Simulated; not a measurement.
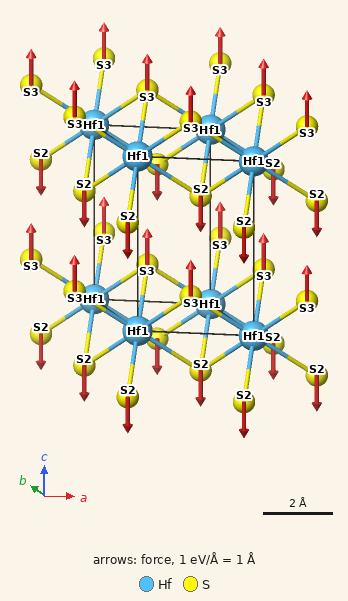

Starting geometry of crystalline HfS2 (set up in P-3m1) with the computed forces as red arrows. A ball-and-stick model of the cell of the calculation, seen from a free direction.

Case: relaxed at 10 GPa.

All numbers below come from DFT PBEsol, scalar-relativistic, plane waves, PAW. Settings: plane-wave cutoff 420 eV; k-point mesh 12 × 12 × 8; occupations gaussian; smearing width 0.01 eV; target pressure 10 GPa; no spin polarisation; cell and atoms relaxed; force threshold 0.008 eV/Å; at most 50 steps.

Q: What follows when this structure is relaxed?

A: It isn't relaxed: the largest force vector, on S atoms, is 1.11 eV/Å. The atoms end up moving mostly along the starting forces (cosine between the two patterns 1.00). The energy falls by 42.7 meV per atom in 5 accepted moves (6 points after the start). With the target pressure of 10 GPa, the enthalpy E + pV changes by −25.7 meV per atom. The largest force component goes from 1.1 to 0.00038 eV/Å. The pressure goes from 16.90 to 10.00 GPa. At 1 point the geometry stayed and the basis and grid were re-selected for the new cell (energy shift of 0.1 meV per atom at most each time). The largest moves relative to the cell, 0.055 Å, are those of S2 and S3. S2 goes along −c. Hf stays in place. The drawn cell changes as follows: a = b 3.425 → 3.453 Å (+0.8 %), c 5.313 → 5.304 Å (−0.2 %); the volume changes by +1.5 %. Some distances before and after: Hf1–S2 2.439 → 2.483 Å, Hf1–Hf1 3.425 → 3.453 Å. The space group stays P-3m1 (No. 164). Cost: 61 s on 1 thread of Arm Neoverse V1, on a shared host, peak memory 0.43 GiB.
